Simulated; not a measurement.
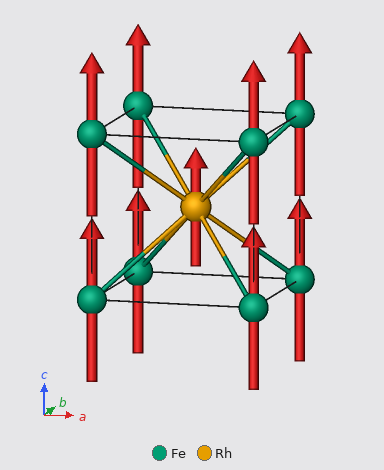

The figure gives a ball-and-stick picture of the atoms, viewed slightly off an axis. The lines enclose the simulation cell; boundary atoms appear with their images. Arrows are the site magnetic moments above 0.25 μB; longer means larger, and red and blue are up and down (without spin-orbit coupling the axis itself is arbitrary).

This is the state reached for FeRh. Method: DFT PBEsol, scalar-relativistic, plane waves, PAW; plane-wave cutoff 420 eV, 18×18×18 k-mesh, Gaussian smearing of 0.15 eV, collinear spins.

> Which kind of magnetic order is this?

Ferromagnetic (within this cell). Site moments: 1 Fe +3.2 μB and 1 Rh +1.0 μB. The net spin moment of the whole cell is 4.2 μB.

Provenance: a structure as deposited in the Crystallography Open Database. Earlier steps of the study may have refined or changed the cell and positions. It went into a calculation with the program.

At this level of theory the cell isn't at rest (stretched, at -6 GPa), so its distances can differ from those at equilibrium, the more so the softer the solid, and its magnetic state may change on relaxation.

Run time: the PBEsol single point behind this (2 atoms in its input) took 48 s on one thread of Arm Neoverse N1. Command: `dft run input.yaml --threads 1 --pin off --max-ram 1228MiB --backend cpu --events-out ev --progress --plain --runs-dir out`. The host was shared, so the time is rough. The program was a development build.
